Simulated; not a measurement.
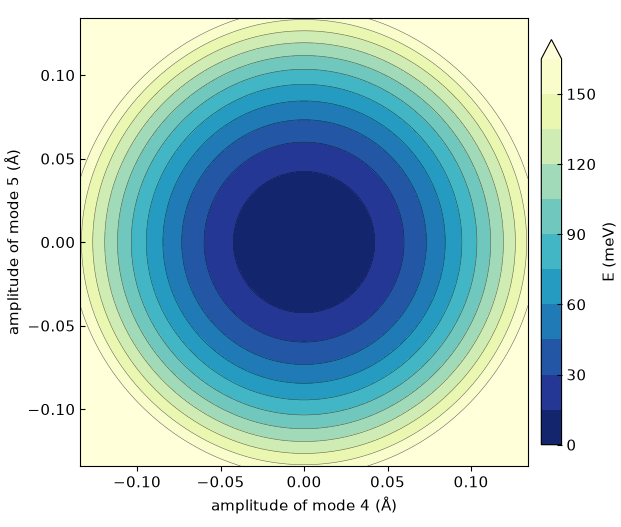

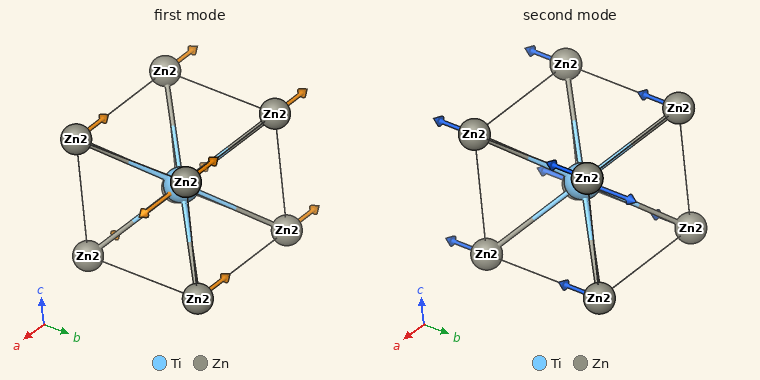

Energy landscape of TiZn (Pm-3m, No. 221; 2 atoms in the cell). 
- The energy is mapped over two normal modes frozen in (zone-centre modes of the 2-atom cell of this scan).
- First axis: amplitude of mode 4 (234 cm⁻¹), largest displacement. Second axis: amplitude of mode 5 (234 cm⁻¹), largest displacement.
- Nothing is relaxed (the cell and all other modes fixed).
- The scan uses a 9 × 9 grid; 15 points were computed and 66 follow by symmetry.
- Points are written as (first, second).
- All energies are given in meV per cell relative to the lowest grid point.
- The calculation used an electronic-structure code, DFT r2SCAN, scalar-relativistic, plane waves, PAW. Settings: cutoff 520 eV, k-mesh 14×14×14, gaussian smearing 0.15 eV, no spin polarisation.

In the figure: filled contours, one colour for all values above the top of the scale. Between grid points the surface is interpolated. The second picture is the structure at the lowest point

Summarise what can be read from the map.

Answer. The lowest grid point is at (0.000 Å, 0.000 Å). No other kind of well shows on this grid. The highest grid point, (−0.134 Å, −0.134 Å), lies 319 meV above the lowest.

The input of one point:

```yaml
crystal:
  lattice:
    - [3.1214322855, 0.0, 0.0]
    - [0.0, 3.1214322855, 0.0]
    - [0.0, 0.0, 3.1214322855]
  atoms:
    - { symbol: Ti, position: [0.5, 0.5, 0.5] }
    - { symbol: Zn, position: [0.0, 0.0, 0.0] }
basis:
  ecutwfc: 520.0
kpoints:
  mp_grid: { grid: [14, 14, 14] }
hamiltonian:
  xc: r2scan
scf:
  occupations: { method: gaussian, width: 0.15 }
output:
  forces: true
  stress: true
  eigenvalues: true
  write_density: true
  write_potential: true
  elf: true
  volumetric_format: npy
```

The whole map (15 points run) took 15 min on 1 thread of AMD EPYC 7R43 64-Core Processor (Zen 3), on a shared host.
